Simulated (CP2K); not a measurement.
# TiAs (P6_3/mmc) in CP2K: further runs

Runs on TiAs. Level: PBEsol. Tasks: single point.

Program: CP2K 2026.2. These are calculated values, not measurements. Logs are shortened: lines on timing, memory, paths and dates and some standing lists are left out, and cuts for length are marked.

## (1) The cell of the first run

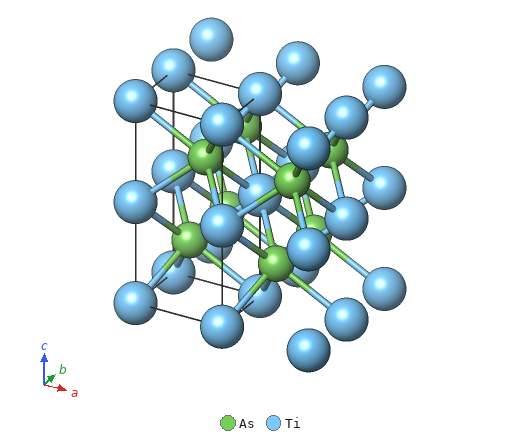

The structure, seen slightly off an axis (arsenic green, titanium blue).

The cell is a database's computed one.

## (2) Single point, PBEsol (strain_c = 0)

tias_scf.inp

```
&GLOBAL
  PROJECT tias_scf
  RUN_TYPE ENERGY_FORCE
  PRINT_LEVEL LOW
&END GLOBAL
&FORCE_EVAL
  METHOD QS
  STRESS_TENSOR ANALYTICAL
  &DFT
    BASIS_SET_FILE_NAME BASIS_MOLOPT_UZH
    POTENTIAL_FILE_NAME POTENTIAL_UZH
    &MGRID
      CUTOFF 450
      REL_CUTOFF 60
      NGRIDS 5
    &END MGRID
    &QS
      METHOD GPW
      EPS_DEFAULT 1.0E-10
    &END QS
    &KPOINTS
      SCHEME MONKHORST-PACK 8 8 5
      GAMMA_CENTERED T
      SYMMETRY T
      SYMMETRY_BACKEND SPGLIB
    &END KPOINTS
    &SCF
      SCF_GUESS ATOMIC
      EPS_SCF 1.0E-6
      MAX_SCF 100
      ADDED_MOS 20
      CHOLESKY OFF
      EPS_EIGVAL 1.0E-7
      &DIAGONALIZATION ON
        ALGORITHM STANDARD
      &END DIAGONALIZATION
      &MIXING ON
        METHOD BROYDEN_MIXING
        ALPHA 0.4
        BETA 1.5
        NBUFFER 8
      &END MIXING
      &SMEAR ON
        METHOD FERMI_DIRAC
        ELECTRONIC_TEMPERATURE [K] 580.226
      &END SMEAR
    &END SCF
    &XC
      &XC_FUNCTIONAL
        &GGA_X_PBE_SOL
        &END GGA_X_PBE_SOL
        &GGA_C_PBE_SOL
        &END GGA_C_PBE_SOL
      &END XC_FUNCTIONAL
    &END XC
    &PRINT
      &KPOINTS ON
      &END KPOINTS
      &MULLIKEN ON
      &END MULLIKEN
      &MO ON
        ENERGIES T
        OCCUPATION_NUMBERS T
        &EACH
          QS_SCF 0
        &END EACH
        ADD_LAST NUMERIC
      &END MO
    &END PRINT
  &END DFT
  &SUBSYS
    &CELL
      A 3.6801875022 0.0000000000 0.0000000000
      B -1.8400937511 3.1871358676 0.0000000000
      C 0.0000000000 0.0000000000 6.0236670400
      PERIODIC XYZ
    &END CELL
    &COORD
      SCALED
      As  0.3333333333 0.6666666667 0.2500000000
      As  0.6666666667 0.3333333333 0.7500000000
      Ti  0.0000000000 0.0000000000 0.0000000000
      Ti  0.0000000000 0.0000000000 0.5000000000
    &END COORD
    &KIND As
      BASIS_SET TZVP-MOLOPT-PBE-GTH-q5
      POTENTIAL GTH-PBE-q5
    &END KIND
    &KIND Ti
      BASIS_SET TZVP-MOLOPT-PBE-GTH-q12
      POTENTIAL GTH-PBE-q12
    &END KIND
    &PRINT
      &ATOMIC_COORDINATES ON
      &END ATOMIC_COORDINATES
      &CELL ON
      &END CELL
    &END PRINT
  &END SUBSYS
  &PRINT
    &FORCES ON
    &END FORCES
    &STRESS_TENSOR ON
    &END STRESS_TENSOR
  &END PRINT
&END FORCE_EVAL
```

Potentials or basis: POTENTIAL_UZH As GTH-PBE-q5, Ti GTH-PBE-q12; TZVP-MOLOPT-PBE-GTH basis.

Command:

```
$ OMP_NUM_THREADS=1 mpirun -n 4 cp2k.psmp -i tias_scf.inp -o tias_scf.out
```

tias_scf.out:

```text

 CP2K| version string:                                       CP2K version 2026.2
 CP2K| Input file name                                              tias_scf.inp

 GLOBAL| Force Environment number                                              1
 GLOBAL| Basis set file name                                    BASIS_MOLOPT_UZH
 GLOBAL| Potential file name                                       POTENTIAL_UZH
 GLOBAL| MM Potential file name                                     MM_POTENTIAL
 GLOBAL| Coordinate file name                                      __STD_INPUT__
 GLOBAL| Method name                                                        CP2K
 GLOBAL| Project name                                                   tias_scf
 GLOBAL| Run type                                                   ENERGY_FORCE
 GLOBAL| FFT library                                                       FFTW3
 GLOBAL| Diagonalization library                                       ScaLAPACK
 GLOBAL| Cholesky decomposition library                                ScaLAPACK
 GLOBAL| DGEMM library                                                      BLAS
 GLOBAL| Direct generalized diagonalization requested                          F
 GLOBAL| Matrix multiplication library                                 ScaLAPACK
 GLOBAL| Global print level                                                  LOW
 GLOBAL| Total number of message passing processes                             4
 GLOBAL| Number of threads for this process                                    1
 GLOBAL| CPU model name                                                  UNKNOWN

 CELL| Volume [angstrom^3]:                                            70.653142
 CELL| Vector a [angstrom]:       3.680     0.000     0.000   |a| =     3.680188
 CELL| Vector b [angstrom]:      -1.840     3.187     0.000   |b| =     3.680188
 CELL| Vector c [angstrom]:       0.000     0.000     6.024   |c| =     6.023667
 CELL| Angle (b,c), alpha [degree]:                                    90.000000
 CELL| Angle (a,c), beta  [degree]:                                    90.000000
 CELL| Angle (a,b), gamma [degree]:                                   120.000000
 CELL| Numerically orthorhombic:                                              NO
 CELL| Periodicity                                                           XYZ

 CELL_REF| Volume [angstrom^3]:                                        70.653142
 CELL_REF| Vector a [angstrom     3.680     0.000     0.000   |a| =     3.680188
 CELL_REF| Vector b [angstrom    -1.840     3.187     0.000   |b| =     3.680188
 CELL_REF| Vector c [angstrom     0.000     0.000     6.024   |c| =     6.023667
 CELL_REF| Angle (b,c), alpha [degree]:                                90.000000
 CELL_REF| Angle (a,c), beta  [degree]:                                90.000000
 CELL_REF| Angle (a,b), gamma [degree]:                               120.000000
 CELL_REF| Numerically orthorhombic:                                          NO
 CELL_REF| Periodicity                                                       XYZ
[... 9 lines left out ...]
 TOTAL NUMBERS AND MAXIMUM NUMBERS

  Total number of            - Atomic kinds:                                   2
                             - Atoms:                                          4
                             - Shell sets:                                     4
                             - Shells:                                        36
                             - Primitive Cartesian functions:                 20
                             - Cartesian basis functions:                    118
                             - Spherical basis functions:                    104

  Maximum angular momentum of- Orbital basis functions:                        3
                             - Local part of the GTH pseudopotential:          2
                             - Non-local part of the GTH pseudopotential:      4

 MODULE QUICKSTEP: ATOMIC COORDINATES IN ANGSTROM

   Atom Kind Element         X             Y             Z       Z(eff)     Mass
      1    1 As   33     -0.000000      2.124757      1.505917   5.0000  74.9216
      2    1 As   33      1.840094      1.062379      4.517750   5.0000  74.9216
      3    2 Ti   22      0.000000      0.000000      0.000000  12.0000  47.8670
      4    2 Ti   22      0.000000      0.000000      3.011834  12.0000  47.8670

 SCF PARAMETERS         Density guess:                                    ATOMIC
[... 9 lines left out ...]
                        --------------------------------------------------------
                        level_shift [a.u.]:                             0.000000
                        added MOs                                        20    0
                        --------------------------------------------------------
                        Mixing method:                            BROYDEN_MIXING
[... 11 lines left out ...]
 *******************************************************************************
 BRILLOUIN| K-point scheme                                        Monkhorst-Pack
 BRILLOUIN| K-Point grid                                             8    8    5
 BRILLOUIN| Gamma-centered k-point mesh                                     ON
 BRILLOUIN| K-point symmetry accuracy                               0.100000E-05
 BRILLOUIN| K-Point point group symmetrization                                ON
 BRILLOUIN| Symmetry backend                                             SPGLIB
 BRILLOUIN| Symmetry reduction method                                    SPGLIB
 BRILLOUIN| Wavefunction type                                            COMPLEX
 BRILLOUIN| List of Kpoints [2 Pi/Bohr]                                       30
 BRILLOUIN| Number           Weight            X              Y              Z
 BRILLOUIN|     1           0.03750       -0.37500       -0.37500       -0.40000
 BRILLOUIN|     2           0.03750       -0.37500       -0.37500       -0.20000
 BRILLOUIN|     3           0.01875       -0.37500       -0.37500        0.00000
 BRILLOUIN|     4           0.07500       -0.37500       -0.12500       -0.40000
 BRILLOUIN|     5           0.07500       -0.37500       -0.12500       -0.20000
 BRILLOUIN|     6           0.03750       -0.37500       -0.12500        0.00000
[... 22 lines left out ...]
 BRILLOUIN|    29           0.01875        0.00000        0.50000       -0.20000
 BRILLOUIN|    30           0.00937        0.00000        0.50000        0.00000
 *******************************************************************************

 Extrapolation method: initial_guess

 Number of electrons:                                                         34
 Number of occupied orbitals:                                                 17
 Number of molecular orbitals:                                                37

 Number of orbital functions:                                                104
 Number of independent orbital functions:                                    104

 SCF WAVEFUNCTION OPTIMIZATION

  Step     Update method      Time    Convergence         Total energy    Change
  ------------------------------------------------------------------------------
     1 NoMix/Diag. 0.40E+00    1.8     1.04732806      -129.4872724822 -1.29E+02
     2 Broy./Diag. 0.40E+00    1.4     0.07137576      -130.4649112488 -9.78E-01
     3 Broy./Diag. 0.40E+00    1.4     0.03473699      -129.1926545168  1.27E+00
     4 Broy./Diag. 0.40E+00    1.4     0.02126305      -128.6514320981  5.41E-01
     5 Broy./Diag. 0.40E+00    1.4     0.00562245      -128.7077596844 -5.63E-02
     6 Broy./Diag. 0.40E+00    1.4     0.00707830      -128.6253160061  8.24E-02
     7 Broy./Diag. 0.40E+00    1.4     0.00149208      -128.6639806397 -3.87E-02
     8 Broy./Diag. 0.40E+00    1.4     0.00109652      -128.6559385610  8.04E-03
     9 Broy./Diag. 0.40E+00    1.4     0.00012050      -128.6658799476 -9.94E-03
    10 Broy./Diag. 0.40E+00    1.4     0.00005228      -128.6663675683 -4.88E-04
    11 Broy./Diag. 0.40E+00    1.4     0.00003138      -128.6674131245 -1.05E-03
    12 Broy./Diag. 0.40E+00    1.4     0.00000930      -128.6673914281  2.17E-05
    13 Broy./Diag. 0.40E+00    1.4     0.00000626      -128.6673806000  1.08E-05
    14 Broy./Diag. 0.40E+00    1.4     0.00000087      -128.6673777152  2.88E-06

  *** SCF run converged in    14 steps ***

  Electronic density on regular grids:        -33.9999999980        0.0000000020
  Core density on regular grids:               33.9999999967       -0.0000000033
  Total charge density on r-space grids:       -0.0000000014
  Total charge density g-space grids:          -0.0000000014

  Overlap energy of the core charge distribution:               0.00000000000346
  Self energy of the core charge distribution:               -240.34651924712810
  Core Hamiltonian energy:                                     60.27875929913608
  Hartree energy:                                              69.08943517802197
  Exchange-correlation energy:                                -17.68776181797559
  Electronic entropic energy:                                  -0.00129112692258
  Fermi energy:                                                 0.33835382886193

  Total energy:                                              -128.66737771516281
  Total energy (extrapolated to T->0):                       -128.66673215170152

 MO| EIGENVALUES AND OCCUPATION NUMBERS FOR K POINT 1
 MO|
 MO|  Index      Eigenvalue [a.u.]        Eigenvalue [eV]             Occupation
 MO|      1              -1.760556             -47.907154               2.000000
 MO|      2              -1.760228             -47.898247               2.000000
 MO|      3              -0.893699             -24.318775               2.000000
 MO|      4              -0.893233             -24.306112               2.000000
 MO|      5              -0.893057             -24.301325               2.000000
 MO|      6              -0.892623             -24.289505               2.000000
[... 29 lines left out ...]
 MO|     36               0.868616              23.636238               0.000000
 MO|     37               0.961209              26.155823               0.000000
 MO| Sum:                                                              32.165622
[... 556 lines left out ...]
 MO|     36               0.899866              24.486600               0.000000
 MO|     37               0.972555              26.464577               0.000000
 MO| Sum:                                                              33.805845
 MO| E(Fermi):            0.338354 a.u.          9.207076 eV

 [... the levels of further k-points ...]

 !-----------------------------------------------------------------------------!
                     Mulliken Population Analysis

 #  Atom  Element  Kind  Atomic population                           Net charge
       1     As       1          4.928935                              0.071065
       2     As       1          4.928934                              0.071066
       3     Ti       2         12.071067                             -0.071067
       4     Ti       2         12.071065                             -0.071065
 # Total charge                             34.000000                 -0.000000

 !-----------------------------------------------------------------------------!

 ENERGY| Total FORCE_EVAL ( QS ) energy [hartree]           -128.667378733166231

 FORCES| Atomic forces [hartree/bohr]
 FORCES|   Atom     x               y               z               |f|
 FORCES|      1  3.20599682E-09 -1.01462899E-08 -9.39408576E-09   1.41941700E-08
 FORCES|      2 -3.51819544E-09  1.07206632E-08 -3.34797897E-10   1.12881534E-08
 FORCES|      3  3.45477126E-10  5.67567308E-10  5.45399465E-09   5.49431932E-09
 FORCES|      4 -3.56794789E-11 -1.13749701E-09  4.31363567E-09   4.46123584E-09
 FORCES| Sum    -2.40097380E-12  4.44352030E-12  3.87466728E-11
 FORCES| Total atomic force                                       3.90744699E-11

 STRESS| Analytical stress tensor [bar]
 STRESS|                        x                   y                   z
 STRESS|      x       -2.02884377867E+04   5.94678703693E+00  -7.63733477729E-05
 STRESS|      y        5.94678703693E+00  -2.02817202220E+04   5.68202161055E-03
 STRESS|      z       -7.63733477729E-05   5.68202161055E-03  -3.30482578053E+03
 STRESS| 1/3 Trace                                            -1.46249945964E+04
 STRESS| Determinant                                          -1.35988419910E+12

 STRESS| Eigenvectors and eigenvalues of the analytical stress tensor [bar]
 STRESS|                        1                   2                   3
 STRESS| Eigenvalues  -2.02919087697E+04  -2.02782492390E+04  -3.30482578053E+03
 STRESS|      x           0.863650943768      0.504090316638     -0.000000004380
 STRESS|      y          -0.504090316638      0.863650943768      0.000000334690
 STRESS|      z           0.000000172496     -0.000000286848      1.000000000000
```

It took 24 s on 4 MPI ranks of Arm Neoverse V1, shared host.

What came out:

| Property | Result |
| --- | --- |
| Free energy | -3501.2174 eV |
| Pressure | -1.5 GPa |
| Band gap on the k mesh | none (metal or under the smearing width) |
| Mulliken charges | As +0.07; Ti -0.07 e |

Caveat: Mulliken charges move with the basis; the potentials were made for another functional, which shifts forces and pressure; the basis of atomic orbitals isn't converged, which shifts pressures, moduli and gaps.

## (3) Single point, PBEsol (strain_c = -0.02)

tias_scf.inp, as its differences from that of step 2:

```diff
@@ -74,3 +74,3 @@
       B -1.8400937511 3.1871358676 0.0000000000
-      C 0.0000000000 0.0000000000 6.0236670400
+      C 0.0000000000 0.0000000000 5.9031936992
       PERIODIC XYZ
```

Potentials or basis: POTENTIAL_UZH As GTH-PBE-q5, Ti GTH-PBE-q12; TZVP-MOLOPT-PBE-GTH basis.

Command:

```
$ OMP_NUM_THREADS=1 mpirun -n 4 cp2k.psmp -i tias_scf.inp -o tias_scf.out
```

Wall time 25 s (4 MPI ranks of Arm Neoverse V1, shared host).

It converged, with:

```yaml
Free_energy: -3501.2021 eV
Pressure: 1.4 GPa
Band_gap_on_the_k_mesh: none (metal or under the smearing width)
Mulliken_charges: As +0.08; Ti -0.08 e
```

Stress tensor (GPa, compression positive):
```
0.24 0.00 0.00
0.00 0.24 0.00
0.00 0.00 3.78
```

Caveat: Mulliken charges move with the basis; the potentials were made for another functional, which shifts forces and pressure; the basis of atomic orbitals isn't converged, which shifts pressures, moduli and gaps.

[end of part 1 of 3]
